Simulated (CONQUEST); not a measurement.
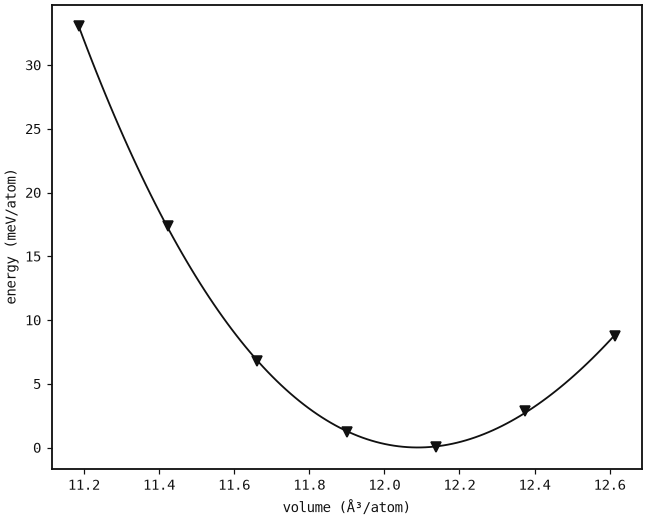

The picture above shows the energy against volume.

How it was computed, with CONQUEST 1.3: DFT in numerical atomic orbitals with pseudopotentials, no spin polarisation; energies at scaled volumes of the given cell, shape and fractions fixed, counted from the fit's minimum, third-order Birch-Murnaghan fit. Level: PBEsol.

For which of these solids was it computed?
A. LiBr, Fm-3m (No. 225)
B. TaSe₂, P-3m1 (No. 164)
C. TaAs, I4_1md (No. 109)
D. ZnO, P6_3mc (No. 186)

Answer. D, ZnO: energy from 0.08 meV/atom to 33.05 meV/atom, V0 12.09 Å³/atom, B0 135 GPa. The others give: TaSe₂, energy from 0.63 meV/atom to 37.09 meV/atom, V0 23.19 Å³/atom, B0 108 GPa; TaAs, energy from 0.15 meV/atom to 41.69 meV/atom, V0 17.27 Å³/atom, B0 190 GPa; LiBr, energy from 0.04 meV/atom to 16.03 meV/atom, V0 20.02 Å³/atom, B0 30.5 GPa.

For TaAs, limits of the calculation: shape and atomic fractions are frozen while scaling, which makes layered, chain and framework solids too stiff.

For TaSe₂, limits of the calculation: shape and atomic fractions are frozen while scaling, which makes layered, chain and framework solids too stiff.

For ZnO, limits of the calculation: shape and atomic fractions are frozen while scaling, which makes layered, chain and framework solids too stiff.

Timing: 4 timed runs behind this (PBEsol equation of state) needed 6.1 to 17 min of wall time each, on one thread of various AMD EPYC and Intel Xeon processors. The hosts were shared with other jobs.
